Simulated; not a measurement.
**Mending a single-point calculation on WC**

System: WC (P-6m2, 4 atoms in the cell).
Method of run A: DFT, PBE, plane waves, PAW.

The structure derives from an entry of the Crystallography Open Database. Text and figures count atoms from 1; the logs count them from 0 in places.

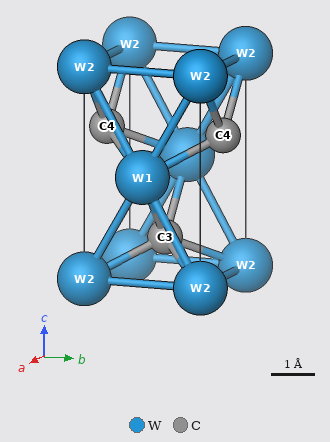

Figure 1. The input geometry (ball-and-stick view of the cell of the calculation, seen slightly off an axis; atoms are numbered from 1 in the order of the input).

## The input, run A
```yaml
crystal:
  lattice:
    - [0.0, 0.0, 2.8470758828]
    - [2.9217716515, 0.0, 0.0]
    - [0.0, 5.0606569486, 0.0]
  atoms:
    - { symbol: W, position: [0.0, 0.5, 0.5] }
    - { symbol: W, position: [0.0, 0.0, 0.0] }
    - { symbol: C, position: [0.5, 0.5, 0.1666666667] }
    - { symbol: C, position: [0.5, 0.0, 0.6666666667] }
basis:
  ecutwfc: 420
kpoints:
  mp_grid: { grid: [12, 12, 8] }
hamiltonian:
  xc: pbe
scf:
  max_iter: 60
output:
  forces: true
  eigenvalues: true
  stress: true
```

Command:
```bash
dft run input.yaml --threads 2 --pin off --max-ram 5120MiB --backend cpu --events-out ev --progress --plain --runs-dir out
```

Hardware: 2 threads of Arm Neoverse V1, 24 GiB of memory available, shared host.

## Output (run A)
```
Error: YAML parse error: `scf.occupations.method` is required: fixed only where the cell keeps a band gap throughout the run, explicit beside scf.occupations.values (under evaluate: without them), else a smearing such as fermi_dirac (scf.occupations.width is optional; its entry in the input reference gives the default)
```

What went wrong, and how is the input to be mended?

Answer. A setting was made wrong on purpose: no occupation method (`scf.occupations`). The program refused the input: “YAML parse error: `scf.occupations.method` is required: fixed only where the cell keeps a band gap throughout the run, explicit beside scf.occupations.values (under evaluate: without them), else a smearing such as fermi_dirac (scf.occupations.width is optional; its entry in the input reference gives the default)”

A run of the same system that converges differs from this input as follows (lines with − go, lines with + come):
```diff
-  max_iter: 60
+  occupations: { method: gaussian, width: 0.15 }
```

## Output, shortened to warnings, some set-up lines, iterations and results (run B)
```
Basis set: ecut = 420 eV, 821 PW (Γ), exchange–correlation on 40×40×72 points (8 copies of the dense FFT grid, shifted against one another)
Symmetry: 8 space group operations
k-points: 245 of 1152 (time reversal used)
Initial density: superposition of atomic densities (neutral atoms: chi_scale 0, normalization atom), corrected by the library's trained network
[...]
SCF iter   1: F=—  HF=-21272.116744 eV  |F-HF|=—  |Δ(HF+E_count)|=         —  Δρ=7.14e-3  dr2=5.04e-3  ethr=1.77e-3  ⟨swp⟩=5.0  Hψ=24193  notcnv=0
SCF iter   2: F=—  HF=-21272.121016 eV  |F-HF|=—  |Δ(HF+E_count)|=   4.27e-3  Δρ=4.09e-3  dr2=1.71e-3  ethr=1.40e-5  ⟨swp⟩=1.0  Hψ=7352  notcnv=0
SCF iter   3: F=—  HF=-21272.123075 eV  |F-HF|=—  |Δ(HF+E_count)|=   2.06e-3  Δρ=2.24e-4  dr2=8.42e-6  ethr=4.76e-6  ⟨swp⟩=2.3  Hψ=8367  notcnv=0
SCF iter   4: F=—  HF=-21272.123061 eV  |F-HF|=—  |Δ(HF+E_count)|=   1.40e-5  Δρ=6.04e-5  dr2=1.30e-6  ethr=2.34e-8  ⟨swp⟩=2.4  Hψ=9220  notcnv=0
SCF iter   5: F=-21272.123061 eV  HF=-21272.123061 eV  |F-HF|=1.52e-8  |Δ(HF+E_count)|=   2.18e-8  Δρ=1.47e-5  dr2=7.68e-8  ethr=3.62e-9  ⟨swp⟩=2.0  Hψ=7769  notcnv=0
SCF iter   6: F=-21272.123061 eV  HF=-21272.123061 eV  |F-HF|=5.06e-10  |Δ(HF+E_count)|=   3.17e-9  Δρ=3.42e-6  dr2=4.20e-9  ethr=2.13e-10  ⟨swp⟩=2.8  Hψ=18877  notcnv=0
SCF 1 converged in 6 iterations: F = -21272.123061 eV  dr2 = 4.20e-9
SCF converged after 6 iterations
Free energy (F): -21272.123061 eV
Harris-Foulkes:  -21272.123061 eV  (|F-HF|=5.06e-10)
Internal energy: -21272.117073 eV  (E = F + TS)
E sigma→0 (E₀):  -21272.120067 eV
Entropy (-TS):   -0.005988 eV (-1.497 meV/atom)
Fermi energy:    20.241374 eV
--- Per-component energies (eV) ---
  E_band       = -128.230265
  E_kinetic    = 1081.507615
  E_local      = -1350.052749  (includes V_loc(G=0)·N_el)
  E_nonlocal   = 50.709274
  E_hartree    = 475.697805
  E_xc         = -632.379617
  E_vxc        = -599.928579  (∫ρ·V_xc dr)
  E_paw        = -17322.096991  (= ΣΔE_a)
  E_vpaw       = -261.860549  (= ΣTr[D̂ρ^β])
  E_aug_tail   = -0.000112  (compensation charges beyond the density's cutoff)
  E_ewald      = -3575.502297
  E_smearing   = -0.005988  (= −TS)
  E_closure    = 0.000000  (closes the sum)
  Σ components = -21272.123061   (vs F -21272.123061, Δ=0.00e0)
--- Forces (eV/Å), atoms counted from 1 ---
  atom   1  W      0.00000000     0.00078611     0.00000000
  atom   2  W      0.00000000     0.00078611    -0.00000000
  atom   3  C      0.00000000    -0.00078621     0.00000000
  atom   4  C      0.00000000    -0.00078621     0.00000000
  max |Σ_I F_I| component: 1.92e-7 eV/Å
--- Stress (GPa, compression-positive) ---
        0.173966       0.000000       0.000000
        0.000000      -0.033140       0.000000
        0.000000       0.000000      -0.061242
  P = ⅓ Tr σ = 0.0265 GPa (0.265 kbar)
```

## The two runs side by side

| quantity | run A | run B |
| --- | --- | --- |
| outcome | refused | converged |
| free energy per atom (eV) | – | −5318.0308 |
| gap on the mesh (eV) | – | 0.00 |
| pressure (GPa) | – | 0.03 |
| volume per atom (Å³) | – | 10.52 |
| largest force (eV/Å) | – | 0.001 |
| SCF iterations | – | 6 |
| irreducible k-points | – | 245 |
| plane waves at Γ | – | 821 |

Notes on run B: Spin–orbit coupling is left out, which matters for W.
